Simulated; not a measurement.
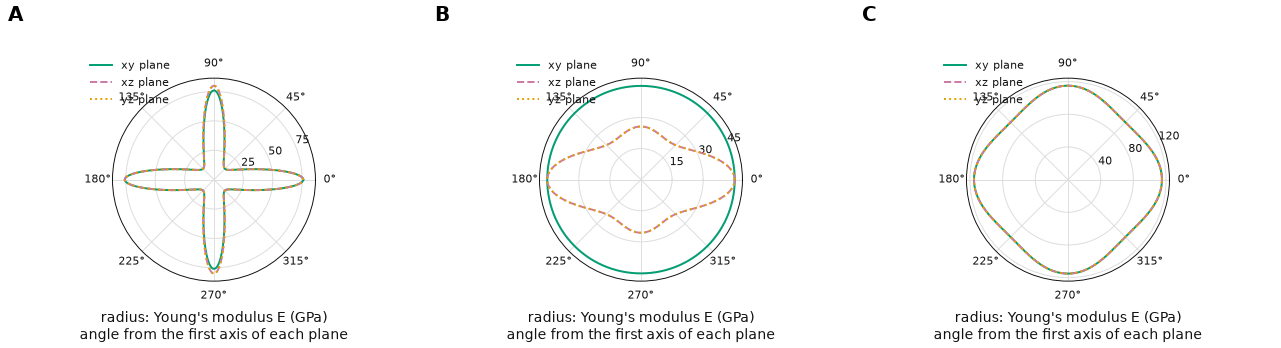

Each panel shows the Young's modulus as a function of direction in the xy, xz and yz planes for one of these solids: Cd, P6_3/mmc (No. 194), 22.9 Å³/atom, ions relaxed; La₃AlN, Pm-3m (No. 221), 26.5 Å³/atom, ions relaxed; Te, P4/mmm (No. 123), 32.9 Å³/atom, ions relaxed.

How it was computed, with an electronic-structure code: elastic stress-strain coefficients at zero temperature from small strains of the given cell, Voigt order xx yy zz yz xz xy, Cartesian axes of the cell vectors; plane waves with PAW datasets, Γ-centred k mesh. Level: PBE, no spin polarisation.

Question: Which panel belongs to which solid?

Answer: A is Te (E along x, y, z: 76, 76, 79.9 GPa); B is Cd (E along x, y, z: 45.3, 45.3, 25.6 GPa); C is La₃AlN (E along x, y, z: 115, 115, 115 GPa).

For Cd, limits of the calculation: metal sensitive to the k mesh; structure snapped to symmetry.

For La₃AlN, limits of the calculation: metal sensitive to the k mesh; no spin polarisation, a magnetic state may lie lower.

For Te, limits of the calculation: metal sensitive to the k mesh.

Cost: 3 timed runs behind this (PBE elastic-constant) took 5.6 to 31 min of wall time each, on one thread of various Arm Neoverse and Intel Xeon processors. Launch command: `dft run input.yaml --threads 1 --pin off --max-ram 2560MiB --backend cpu --events-out ev --progress --plain --runs-dir out`. The hosts were shared with other jobs. The program was a development build.
